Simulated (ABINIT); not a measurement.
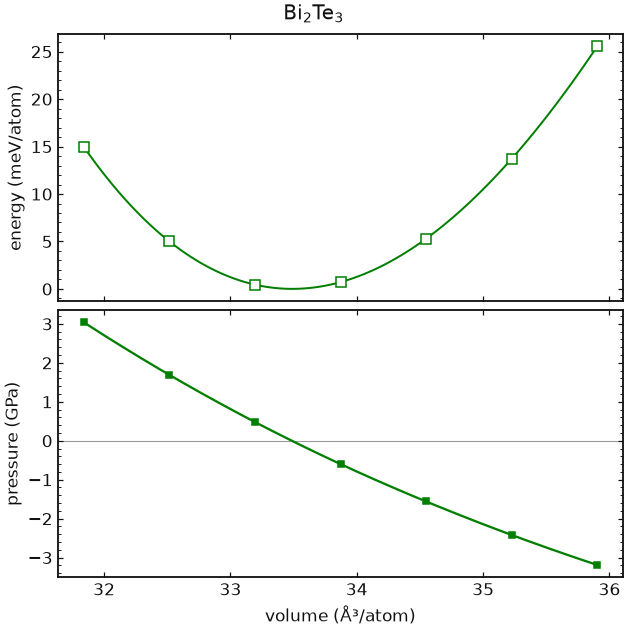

The picture above shows the energy and pressure against volume for Bi₂Te₃, space group R-3m (No. 166).

Starting cell:
```yaml
crystal:
  lattice:
    - [2.19300, 1.26613, 10.16567]
    - [-2.19300, 1.26613, 10.16567]
    - [0.00000, -2.53226, 10.16567]
  atoms:
    - { symbol: Bi, position: [0.60000, 0.60000, 0.60000] }
    - { symbol: Bi, position: [0.40000, 0.40000, 0.40000] }
    - { symbol: Te, position: [0.79050, 0.79050, 0.79050] }
    - { symbol: Te, position: [0.20950, 0.20950, 0.20950] }
    - { symbol: Te, position: [0.00000, 0.00000, 0.00000] }
```

How it was computed, with ABINIT 10.8.3: plane-wave DFT, no spin polarisation; energies at scaled volumes of the given cell, shape and fractions fixed, counted from the fit's minimum, third-order Birch-Murnaghan fit. Level: PBEsol.

k mesh 7×7×7; occupations Fermi–Dirac; smearing width 0.05 eV; potentials JTH PAW PBE v2.0; wave cutoff 598.7 eV; program settings ecut fine grid 1197.3 eV.

Give the values behind the plot as a table.

```json
{"volume (Å³/atom)": "31.84", "energy (meV/atom)": "14.98", "pressure (GPa)": "3.04"}
{"volume (Å³/atom)": "32.52", "energy (meV/atom)": "5.01", "pressure (GPa)": "1.69"}
{"volume (Å³/atom)": "33.19", "energy (meV/atom)": "0.45", "pressure (GPa)": "0.48"}
{"volume (Å³/atom)": "33.87", "energy (meV/atom)": "0.71", "pressure (GPa)": "-0.60"}
{"volume (Å³/atom)": "34.55", "energy (meV/atom)": "5.29", "pressure (GPa)": "-1.56"}
{"volume (Å³/atom)": "35.23", "energy (meV/atom)": "13.71", "pressure (GPa)": "-2.42"}
{"volume (Å³/atom)": "35.90", "energy (meV/atom)": "25.57", "pressure (GPa)": "-3.19"}
```

Limits of the calculation: pressures at fixed basis lie under the slope of the energies; spin-orbit coupling left out, heavy elements; the atomic fractions, and in a volume scan the shape, are frozen while scaling, which makes layered, chain and framework solids too stiff.

Run time: the PBEsol equation of state behind this (5 atoms in its input) took 26 min of wall time on 4 MPI ranks of AMD EPYC 9R45 (Zen 5). Command: `mpirun --bind-to none -np 4 abinit run.abi > log 2>&1`. The host was shared with other jobs.
